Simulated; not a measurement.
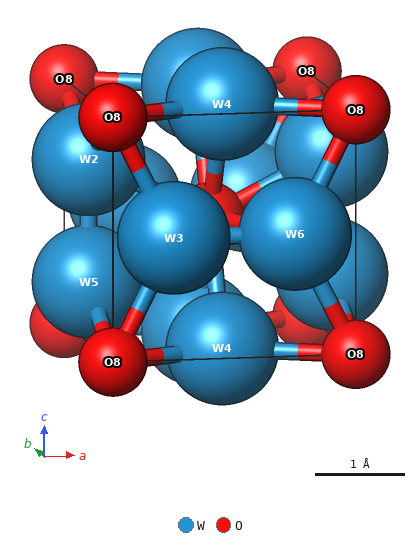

Fig. 1: The structure as given in the input (ball-and-stick view of the cell of the calculation, seen slightly off an axis; atoms are numbered from 1 in the order of the input). An atom can appear more than once, as a periodic image. Near neighbours in the periodic cell (some may lie outside the picture): W has 4 O at 1.56 Å and 2 W at 1.40 Å; O has 12 W at 1.56 Å.

**Mending a single-point calculation on W$_{3}$O**

System: W$_{3}$O (8 atoms in the cell).
Method of the first run: DFT, PBE, plane waves, PAW, no spin polarisation.

The structure derives from a Materials Project entry. Some settings of this run were made unusual or wrong on purpose. Text and figures count atoms from 1; the logs count them from 0 in places.

Input file, the first run:
```yaml
crystal:
  lattice:
    - [2.7915479, 0.0, 0.0]
    - [0.0, 2.7915479, 0.0]
    - [0.0, 0.0, 2.7915479]
  atoms:
    - { symbol: W, position: [0.5, 0.75, 0.0] }
    - { symbol: W, position: [0.0, 0.5, 0.75] }
    - { symbol: W, position: [0.25, 0.0, 0.5] }
    - { symbol: W, position: [0.5, 0.25, 0.0] }
    - { symbol: W, position: [0.0, 0.5, 0.25] }
    - { symbol: W, position: [0.75, 0.0, 0.5] }
    - { symbol: O, position: [0.5, 0.5, 0.5] }
    - { symbol: O, position: [0.0, 0.0, 0.0] }
basis:
  ecutwfc: 420
kpoints:
  mp_grid: { grid: [8, 8, 8] }
hamiltonian:
  xc: pbe
scf:
  occupations: { method: gaussian, width: 0.15 }
  max_iter: 100
output:
  forces: true
  eigenvalues: true
  stress: true
```

Launched with:
```bash
dft run input.yaml --threads 2 --pin off --max-ram 5120MiB --backend cpu --events-out ev --progress --plain --runs-dir out
```

Hardware: 2 threads of Intel Xeon @ 2.50GHz (Skylake/Cascade Lake), 189 GiB of memory available, shared host.

Output, shortened to warnings, some set-up lines, iterations and results (the first run):
```
Basis set: ecut = 420 eV, 437 PW (Γ), exchange–correlation on 40×40×40 points (8 copies of the dense FFT grid, shifted against one another)
Symmetry: 48 space group operations
k-points: 35 of 512
Initial density: superposition of atomic densities (neutral atoms: chi_scale 0, normalization atom), corrected by the library's trained network
[...]
SCF iter   1: F=—  HF=-64303.332633 eV  |F-HF|=—  |Δ(HF+E_count)|=         —  Δρ=6.13e0  dr2=4.22e3  ethr=1.77e-3  ⟨swp⟩=25.9  Hψ=20743  notcnv=0  defer=40
SCF iter   2: F=—  HF=-63902.876246 eV  |F-HF|=—  |Δ(HF+E_count)|=    4.00e2  Δρ=4.23e0  dr2=3.09e3  ethr=1.77e-3  ⟨swp⟩=18.1  Hψ=29611  notcnv=0  defer=102
SCF iter   3: F=—  HF=-62523.839998 eV  |F-HF|=—  |Δ(HF+E_count)|=    1.38e3  Δρ=9.04e-1  dr2=7.53e1  ethr=1.77e-3  ⟨swp⟩=10.3  Hψ=16379  notcnv=0  defer=118
SCF iter   4: F=—  HF=-62521.350929 eV  |F-HF|=—  |Δ(HF+E_count)|=    2.49e0  Δρ=1.60e-1  dr2=1.49e0  ethr=1.77e-3  ⟨swp⟩=7.5  Hψ=7345  notcnv=0  defer=113
SCF iter   5: F=—  HF=-62521.219453 eV  |F-HF|=—  |Δ(HF+E_count)|=   1.31e-1  Δρ=5.09e-2  dr2=1.17e-1  ethr=1.55e-3  ⟨swp⟩=3.0  Hψ=3328  notcnv=0  defer=112
SCF iter   6: F=—  HF=-62521.206727 eV  |F-HF|=—  |Δ(HF+E_count)|=   1.27e-2  Δρ=3.34e-3  dr2=1.50e-3  ethr=1.22e-4  ⟨swp⟩=2.3  Hψ=3538  notcnv=0  defer=111
SCF iter   7: F=—  HF=-62521.206590 eV  |F-HF|=—  |Δ(HF+E_count)|=   1.36e-4  Δρ=1.48e-3  dr2=1.30e-4  ethr=1.57e-6  ⟨swp⟩=3.3  Hψ=3767  notcnv=0  defer=76
SCF iter   8: F=—  HF=-62521.206559 eV  |F-HF|=—  |Δ(HF+E_count)|=   3.15e-5  Δρ=3.10e-4  dr2=5.38e-6  ethr=1.36e-7  ⟨swp⟩=2.7  Hψ=3116  notcnv=0  defer=76
SCF iter   9: F=—  HF=-62521.204544 eV  |F-HF|=—  |Δ(HF+E_count)|=   2.02e-3  Δρ=5.90e-5  dr2=1.55e-7  ethr=5.60e-9  ⟨swp⟩=3.2  Hψ=4273  notcnv=0  defer=76
SCF iter  10: F=-62521.204544 eV  HF=-62521.204544 eV  |F-HF|=2.95e-9  |Δ(HF+E_count)|=   1.52e-8  Δρ=7.37e-6  dr2=4.23e-9  ethr=1.04e-10  ⟨swp⟩=18.3  Hψ=13964  notcnv=0
SCF 1 converged in 10 iterations: F = -62521.204544 eV  dr2 = 4.23e-9
SCF converged after 10 iterations
Free energy (F): -62521.204544 eV
Harris-Foulkes:  -62521.204544 eV  (|F-HF|=2.95e-9)
Internal energy: -62521.194890 eV  (E = F + TS)
E sigma→0 (E₀):  -62521.199717 eV
Entropy (-TS):   -0.009654 eV (-1.207 meV/atom)
Fermi energy:    109.428313 eV
--- Per-component energies (eV) ---
  E_band       = 6396.680045
  E_kinetic    = 4794.995312
  E_local      = 3826.007404  (includes V_loc(G=0)·N_el)
  E_nonlocal   = 649.749860
  E_hartree    = 160.949459
  E_xc         = -2053.764934
  E_vxc        = -2000.319076  (∫ρ·V_xc dr)
  E_paw        = -52048.183843  (= ΣΔE_a)
  E_vpaw       = -1195.659355  (= ΣTr[D̂ρ^β])
  E_aug_tail   = 0.006920  (compensation charges beyond the density's cutoff)
  E_ewald      = -17850.955067
  E_smearing   = -0.009654  (= −TS)
  E_closure    = 0.000000  (closes the sum)
  Σ components = -62521.204544   (vs F -62521.204544, Δ=0.00e0)
--- Forces (eV/Å), atoms counted from 1 ---
  atom   1  W     -0.00000000     0.00000000     0.00000000
  atom   2  W      0.00000000     0.00000000     0.00000000
  atom   3  W     -0.00000000     0.00000000     0.00000000
  atom   4  W      0.00000000    -0.00000000     0.00000000
  atom   5  W      0.00000000     0.00000000    -0.00000000
  atom   6  W      0.00000000    -0.00000000     0.00000000
  atom   7  O      0.00000000     0.00000000     0.00000000
  atom   8  O      0.00000000     0.00000000     0.00000000
  max |Σ_I F_I| component: 2.78e-16 eV/Å
--- Stress (GPa, compression-positive) ---
    14235.797625      -0.000000       0.000000
        0.000000   14235.797625       0.000000
        0.000000       0.000000   14235.797625
  P = ⅓ Tr σ = 14235.7976 GPa (142357.976 kbar)
```

Diagnose this run and give a change of the input that cures it.

Answer. The input was spoiled on purpose: a lattice far too small (`crystal.lattice`). The atoms are squeezed together and the pressure is enormous. The program still converged; that alone doesn't make its numbers results for the intended system.

A run of the same system that converges differs from this input as follows (lines with − go, lines with + come):
```diff
-    - [2.7915479, 0.0, 0.0]
-    - [0.0, 2.7915479, 0.0]
-    - [0.0, 0.0, 2.7915479]
+    - [4.493742641, 0.0, 0.0]
+    - [0.0, 4.493742641, 0.0]
+    - [0.0, 0.0, 4.493742641]
-  max_iter: 100
```

Output, shortened to warnings, some set-up lines, iterations and results (the second run):
```
Basis set: ecut = 420 eV, 1791 PW (Γ), exchange–correlation on 64×64×64 points (8 copies of the dense FFT grid, shifted against one another)
Symmetry: 48 space group operations
k-points: 35 of 512
Initial density: superposition of atomic densities (neutral atoms: chi_scale 0, normalization atom), corrected by the library's trained network
[...]
SCF iter   1: F=—  HF=-63425.662637 eV  |F-HF|=—  |Δ(HF+E_count)|=         —  Δρ=1.53e-2  dr2=1.52e-1  ethr=1.77e-3  ⟨swp⟩=5.0  Hψ=7599  notcnv=0
SCF iter   2: F=—  HF=-63425.631519 eV  |F-HF|=—  |Δ(HF+E_count)|=   3.11e-2  Δρ=8.12e-3  dr2=4.54e-2  ethr=1.59e-4  ⟨swp⟩=1.0  Hψ=2346  notcnv=0
SCF iter   3: F=—  HF=-63425.619534 eV  |F-HF|=—  |Δ(HF+E_count)|=   1.20e-2  Δρ=1.37e-3  dr2=1.81e-3  ethr=4.73e-5  ⟨swp⟩=2.0  Hψ=2714  notcnv=0
SCF iter   4: F=—  HF=-63425.619124 eV  |F-HF|=—  |Δ(HF+E_count)|=   4.10e-4  Δρ=2.30e-4  dr2=5.06e-5  ethr=1.88e-6  ⟨swp⟩=2.2  Hψ=2764  notcnv=0
SCF iter   5: F=—  HF=-63425.618871 eV  |F-HF|=—  |Δ(HF+E_count)|=   2.53e-4  Δρ=4.31e-5  dr2=2.42e-6  ethr=5.28e-8  ⟨swp⟩=2.5  Hψ=3193  notcnv=0
SCF iter   6: F=-63425.618871 eV  HF=-63425.618871 eV  |F-HF|=1.90e-8  |Δ(HF+E_count)|=   4.18e-7  Δρ=8.54e-6  dr2=5.34e-8  ethr=1.04e-10  ⟨swp⟩=8.9  Hψ=9439  notcnv=0
SCF 1 converged in 6 iterations: F = -63425.618871 eV  dr2 = 5.34e-8
SCF converged after 6 iterations
Free energy (F): -63425.618871 eV
Harris-Foulkes:  -63425.618871 eV  (|F-HF|=1.90e-8)
Internal energy: -63425.530423 eV  (E = F + TS)
E sigma→0 (E₀):  -63425.574647 eV
Entropy (-TS):   -0.088448 eV (-11.056 meV/atom)
Fermi energy:    25.990358 eV
--- Per-component energies (eV) ---
  E_band       = -55.992248
  E_kinetic    = 3131.577961
  E_local      = -3411.476818  (includes V_loc(G=0)·N_el)
  E_nonlocal   = 123.989989
  E_hartree    = 1290.992330
  E_xc         = -1771.162621
  E_vxc        = -1650.852935  (∫ρ·V_xc dr)
  E_paw        = -51700.303007  (= ΣΔE_a)
  E_vpaw       = -831.221362  (= ΣTr[D̂ρ^β])
  E_aug_tail   = 0.003951  (compensation charges beyond the density's cutoff)
  E_ewald      = -11089.152208
  E_smearing   = -0.088448  (= −TS)
  E_closure    = -0.000000  (closes the sum)
  Σ components = -63425.618871   (vs F -63425.618871, Δ=0.00e0)
--- Forces (eV/Å), atoms counted from 1 ---
  atom   1  W      0.00000000     0.00000000     0.00000000
  atom   2  W      0.00000000     0.00000000     0.00000000
  atom   3  W     -0.00000000     0.00000000     0.00000000
  atom   4  W     -0.00000000    -0.00000000     0.00000000
  atom   5  W      0.00000000     0.00000000     0.00000000
  atom   6  W      0.00000000    -0.00000000     0.00000000
  atom   7  O      0.00000000     0.00000000     0.00000000
  atom   8  O      0.00000000    -0.00000000     0.00000000
  max |Σ_I F_I| component: 2.89e-18 eV/Å
--- Stress (GPa, compression-positive) ---
       97.268207      -0.000000       0.000000
       -0.000000      97.268207      -0.000000
        0.000000      -0.000000      97.268207
  P = ⅓ Tr σ = 97.2682 GPa (972.682 kbar)
```

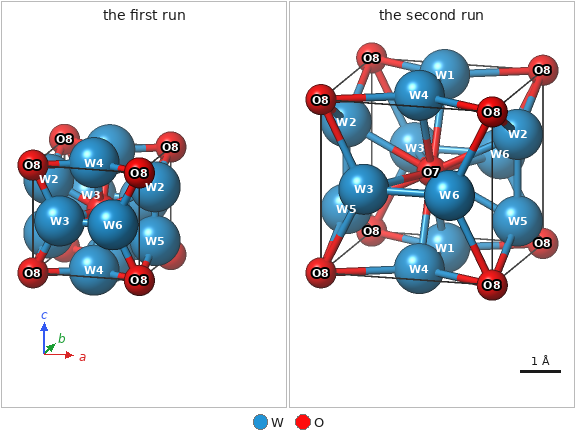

Fig. 2: The two input geometries at one scale (ball-and-stick view of the cell of the calculation, seen slightly off an axis). No atom moves by more than 0.005 Å relative to the cell. The volume changes by +317.1 %, with a = b = c 2.792 → 4.494 Å (+61.0 %). Among the contacts that change: W1–O7 1.561 → 2.512 Å, W1–W4 1.396 → 2.247 Å.

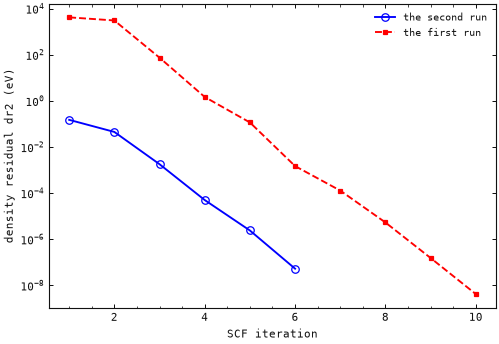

Fig. 3: Convergence of the two runs: density residual dr2 against the SCF iteration. The second run takes 6 iterations in all, and the first run takes 10.

The two runs side by side:

| quantity | the first run | the second run |
| --- | --- | --- |
| outcome | converged | converged |
| free energy per atom (eV) | −7815.1506 | −7928.2024 |
| energy per atom, smearing taken to zero (eV) | −7815.1500 | −7928.1968 |
| gap on the mesh (eV) | 0.00 | 0.00 |
| pressure (GPa) | 14235.80 | 97.27 |
| volume per atom (Å³) | 2.72 | 11.34 |
| largest force (eV/Å) | 0.000 | 0.000 |
| SCF iterations | 10 | 6 |
| irreducible k-points | 35 | 35 |
| plane waves at Γ | 437 | 1791 |
| wall time (shared host) | 10 s | 9 s |

With the same functional and potentials, the second run lies 113051.8 meV per atom lower. The pressure goes from 14235.80 to 97.27 GPa. The volume per atom goes from 2.72 to 11.34 Å³. The SCF takes 6 iterations against 10. The plane waves at Γ go from 437 to 1791.

Notes on the second run: Spin–orbit coupling is left out, which matters for W. The cell is under a pressure of 97 GPa at this level, so it is not at its volume of zero pressure.
